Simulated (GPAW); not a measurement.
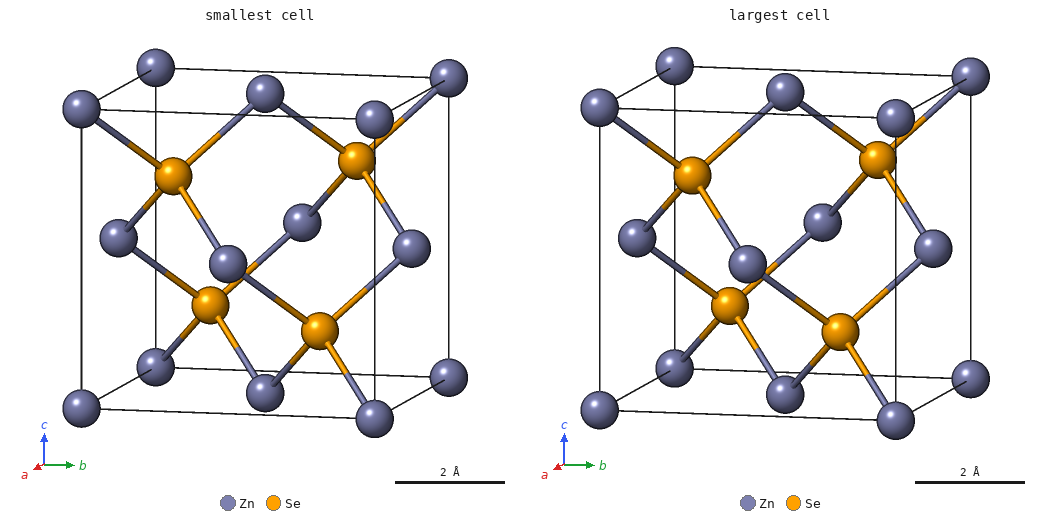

ZnSe, zinc blende type, space group F-43m (No. 216), relaxed (cell and atoms, zero pressure) with five choices of dispersion term on top of PBEsol; the smallest and the largest of the relaxed conventional cells are drawn to one scale (sticks follow a distance rule). The start was a structure as deposited in the Crystallography Open Database.

Alike in all runs: GPAW 26.7.0; functional PBEsol; potentials PAW data sets generated in the run's folder for this functional; cutoff 600 eV; k mesh 8 × 8 × 8 on the run's cell of 2 atoms; occupations fermi-dirac, width 0.05 eV; no spin polarisation; no spin-orbit coupling.

| level | volume (Å³/atom) | a (Å) | gap (eV) |
| --- | --- | --- | --- |
| D4 | 21.89 | 5.595 | 1.33 |
| D3(BJ)-ATM | 21.77 | 5.584 | 1.36 |
| D3 | 21.68 | 5.577 | 1.37 |
| none | ? | ? | ? |
| D3(BJ) | 21.67 | 5.576 | 1.37 |

**Fill in the row of none.**

Volume 22.34 Å³/atom; a 5.632 Å; gap 1.25 eV. That is the largest volume of all.

**Order the levels by the relaxed volume, smallest first.**

D3(BJ) (21.67 Å³/atom), D3 (21.68 Å³/atom), D3(BJ)-ATM (21.77 Å³/atom), D4 (21.89 Å³/atom), none (22.34 Å³/atom). Rows within a few tenths of a per cent can't be told apart.

Gaps are the least found on the k-mesh, which can miss the band edges.

Caveat: later steps reuse the first step's grids; semilocal functionals give gaps below the measured ones.

Run times: 5 timed runs behind this (inputs of 2 atoms) took 49 to 96 s of wall time each (median 67 s), on one thread of Arm Neoverse V1. Of these: PBEsol cell relaxation, 49 s; PBEsol+D3(BJ) cell relaxation, 66 s; PBEsol+D3 cell relaxation, 67 s; PBEsol+D4 cell relaxation, 96 s. This isn't a like-for-like benchmark. The hosts were shared with other jobs.
